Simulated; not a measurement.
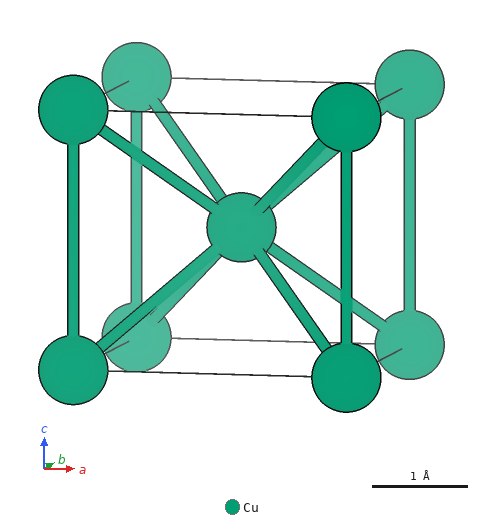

The starting point is crystalline Cu (set up in I4/mmm). Style: ball-and-stick. Shown: the conventional cell (2 times the calculation's cell), slightly off an axis. Lengths and directions refer to the drawn axes.

Computed with DFT PBE, scalar-relativistic, plane waves, PAW. (plane-wave cutoff 420 eV; k-point mesh 20 × 20 × 20; occupations gaussian; smearing width 0.1 eV) Spin polarisation is switched on in some of the runs only.

The variant: Every copper atom is replaced by iron, which gives Fe. Cell and atoms are relaxed again (to zero pressure within 0.1 GPa, forces under 0.01 eV/Å).

> What does the calculation give for the changed structure?

The volume per atom goes from 12.01 to 11.35 Å³. The absolute magnetisation per cell goes from 0.00 to 2.28 μB (net moment 0.00 and 2.17 μB). The volume changes by −5.5 %, with a = b 2.951 → 2.832 Å (−4.0 %), c 2.759 → 2.831 Å (+2.6 %). The space group (tolerance 0.01 Å) goes from I4/mmm (No. 139) to Im-3m (No. 229).

Drawn alike, the variant:

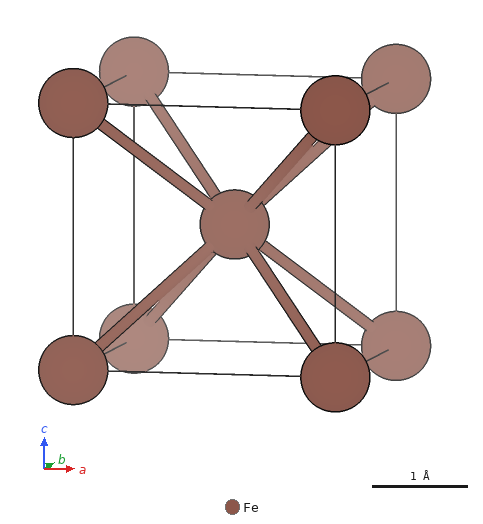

Of two of the runs behind this (PBE cell relaxation), the shorter took 54 s of wall time and the longer 3.1 min, on one thread of Arm Neoverse V2 (where recorded). Launch command of the longer: `dft run input.yaml --threads 1 --pin off --max-ram 1331MiB --backend cpu --events-out ev --progress --plain --runs-dir out`. Some hosts were shared, and the program was a development build.
